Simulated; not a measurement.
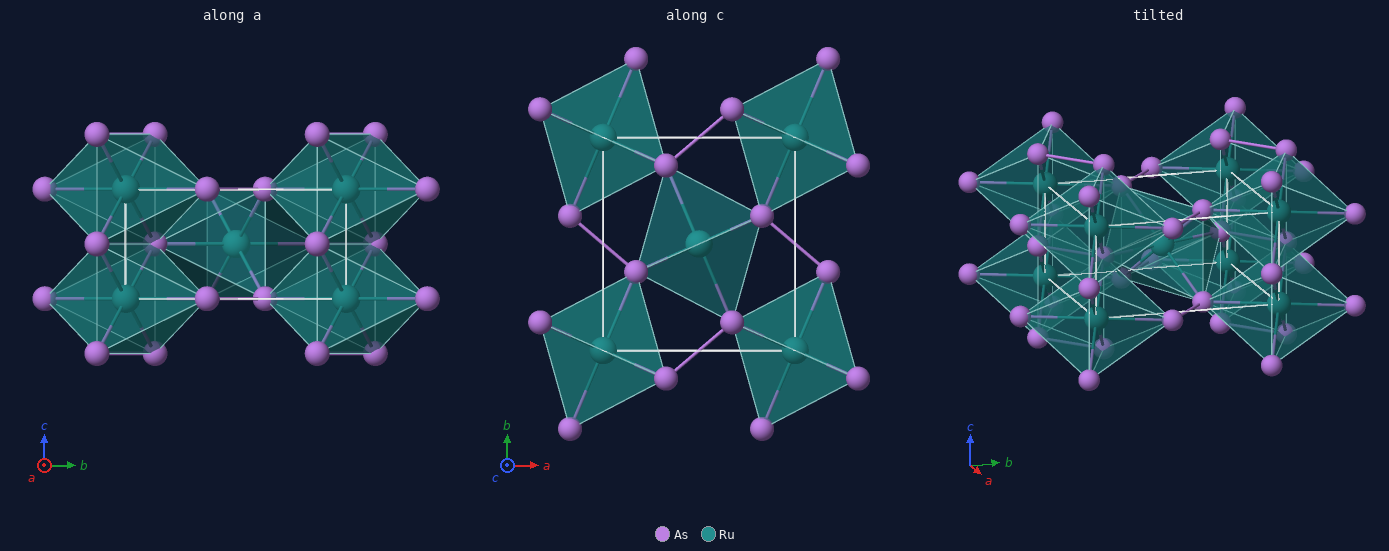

Drawn in the polyhedral manner and seen along the a axis, along the c axis and slightly off an axis. Thin lines show the conventional unit cell, with boundary atoms drawn in all their periodic places. A few atoms beyond the faces are included. Cell: a = 5.436 Å, b = 6.032 Å, c = 3.000 Å, α = 90.00°, β = 90.00°, γ = 90.00°.

What can be read from this drawing?

- It has the composition As₂Ru.
- The structure has Pnnm (No. 58) symmetry and a primitive orthorhombic lattice.
- One cell contains 4 As, 2 Ru, 6 atoms in all.
- The polyhedra are RuAs6 octahedra; they share corners and edges.
- Each As atom has three Ru and one As (about 2.4 to 2.5 Å to Ru, 2.5 Å to As) around it. Each Ru atom is coordinated by six As in a distorted octahedral arrangement at about 2.4 to 2.5 Å. Some metal-metal contacts may not be counted.
- The bonds build a three-dimensional framework.

It derives from a structure listed in the Materials Project. The cell was then strained or its atoms displaced on purpose. The program was used for an electronic-structure calculation on it.

At this level of theory the cell isn't at rest (compressed, at 9 GPa), so its distances can differ from those at equilibrium, the more so the softer the solid.

Time and hardware: the PBE single point behind this (6 atoms in its input) took 2.7 s of wall time on 4 threads of Intel Xeon 6975P-C (Granite Rapids), with a peak memory of 0.63 GiB. Command: `dft run input.yaml --threads 4 --pin off --max-ram 4608MiB --backend cpu --events-out ev --progress --plain --runs-dir out`. The host was shared with other jobs. The program was a development build.
